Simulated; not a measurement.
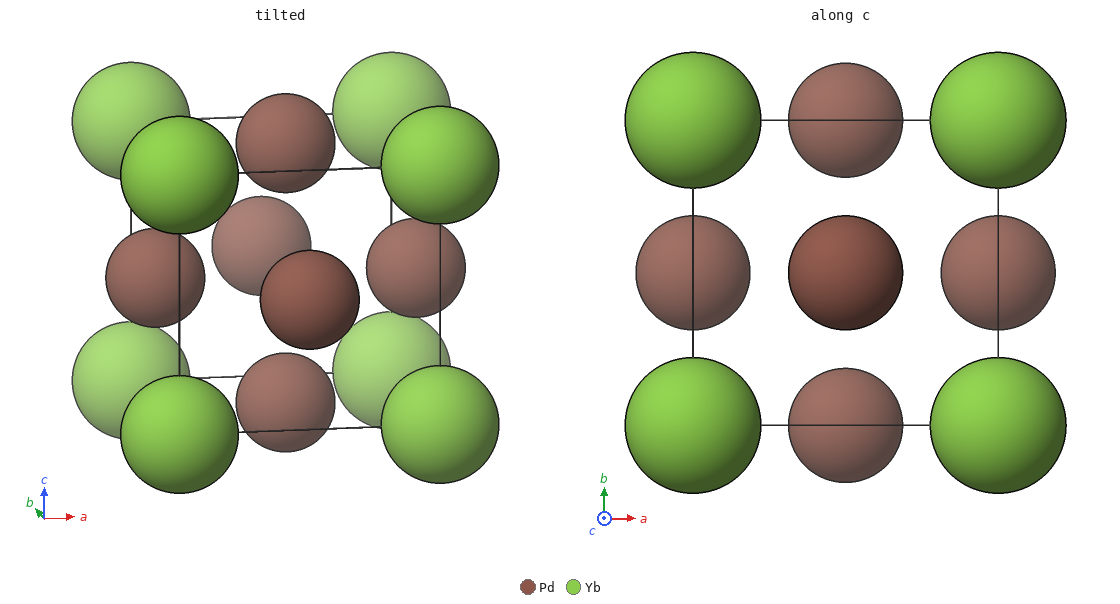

A spheres-only rendering, viewed slightly off an axis and along the c axis. The parallelepiped is the conventional unit cell.

Edges and angles: a = 4.05 Å, b = 4.05 Å, c = 4.05 Å, α = 90.00°, β = 90.00°, γ = 90.00°.

Q: Determine the stoichiometry.

A: YbPd₃. The cell holds 1 Yb, 3 Pd, counting shared atoms by their share.

Q: What is the Hermann-Mauguin symbol of the space group?

A: Pm-3m (No. 221), with Pd on 3c and Yb on 1a.

Q: Which known structure type is this?

A: Cu₃Au (L1₂) type.

Provenance: a structure as deposited in the Crystallography Open Database. Earlier steps of the study may have refined or changed the cell and positions. The program was used for an electronic-structure calculation on it.

At this level of theory the cell isn't at rest (compressed, at 6 GPa), so its distances can differ from those at equilibrium, the more so the softer the solid.

Timing: the run behind this (4 atoms in its input) took 3 min of wall time on 2 threads (processor not recorded). The program was a development build.
